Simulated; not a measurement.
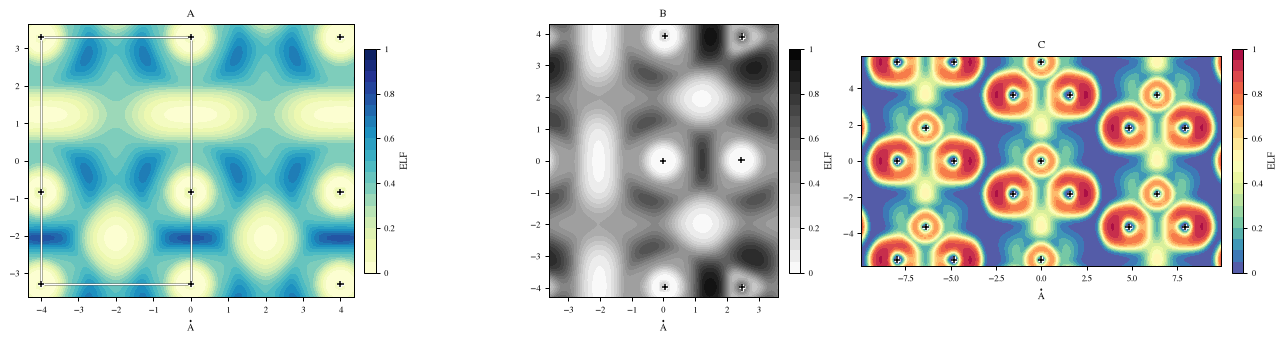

The electron localisation function of 3 systems, each on a plane through atoms (crosses mark nuclei in the plane).

Level of theory: DFT PBEsol, scalar-relativistic, plane waves, PAW.

System 1: Ge, the (100) plane of the conventional cell. Space group P6₃/mmc; a cell that goes back to a database of computed crystals (as listed there, or changed since), not necessarily the ambient phase.

```
Ge
1.0
     3.99864    0.00000    0.00000
    -1.99932    3.46292    0.00000
     0.00000    0.00000    6.59206
Ge
4
Direct
  0.66667 0.33333 0.06278
  0.33333 0.66667 0.56278
  0.66667 0.33333 0.43722
  0.33333 0.66667 0.93722
```

System 2: SiGe$_{3}$, the (011) plane of the conventional cell. Space group P2₁/m; a cell that goes back to a database of computed crystals (as listed there, or changed since), not necessarily the ambient phase.

```xyz
8
Lattice="-0.0012 0.0007 6.5204 -1.9736 -3.4183 0.0000 5.9243 -3.4204 -0.0015" Properties=species:S:1:pos:R:3 pbc="T T T"
Ge    4.9261   -3.9836    0.4013
Ge    0.9992   -3.9952    0.4492
Si    2.9341   -2.8335    3.6498
Ge   -0.9576   -2.8655    3.6599
Ge    4.9071   -3.9725    2.8590
Si    1.0154   -4.0046    2.8690
Ge    2.9503   -2.8428    6.0697
Ge   -0.9767   -2.8545    6.1175
```

System 3: WS$_{2}$, the (110) plane of the conventional cell. Space group R3m; a cell that goes back to a database of computed crystals (as listed there, or changed since), not necessarily the ambient phase.

```yaml
crystal:
  lattice:
    - [3.14728, 0.00000, 0.00000]
    - [-1.57364, 2.72562, 0.00000]
    - [0.00000, 0.00000, 19.15495]
  atoms:
    - { symbol: W, position: [0.66667, 0.33333, 0.33266] }
    - { symbol: W, position: [0.33333, 0.66667, 0.66599] }
    - { symbol: W, position: [0.00000, 0.00000, 0.99933] }
    - { symbol: S, position: [0.33333, 0.66667, 0.25085] }
    - { symbol: S, position: [0.66667, 0.33333, 0.08112] }
    - { symbol: S, position: [0.00000, 0.00000, 0.58419] }
    - { symbol: S, position: [0.33333, 0.66667, 0.41445] }
    - { symbol: S, position: [0.66667, 0.33333, 0.91752] }
    - { symbol: S, position: [0.00000, 0.00000, 0.74778] }
```

Match each panel to its system.

Panel A is system 1, Ge: the plane holds Ge. Ge–Ge (2.47 Å): the ELF peaks at about 0.75 between the atoms. Panel B is system 2, SiGe$_{3}$: the plane holds Ge and Si. Si–Ge (2.42 Å): the ELF peaks at about 0.90 between the atoms (a covalent bond). Panel C is system 3, WS$_{2}$: the plane holds W and S. W–S (2.40 Å): the ELF peaks at about 0.85 in the valence shell of S, 0.8 Å from its nucleus, and is about 0.50 at the midpoint.

Wall-clock times: PBEsol single point (9 atoms), 25 s on one thread; PBEsol cell relaxation (2 runs, 4 to 8 atoms), 24 s to 2.8 min each on 1 to 2 threads. They ran on various Intel Xeon processors. Launch command of the longest: `dft run input.yaml --threads 1 --pin off --max-ram 2560MiB --backend cpu --events-out ev --progress --plain --runs-dir out`. Each time covers all that its run computed. The hosts were shared, and the program was a development build.
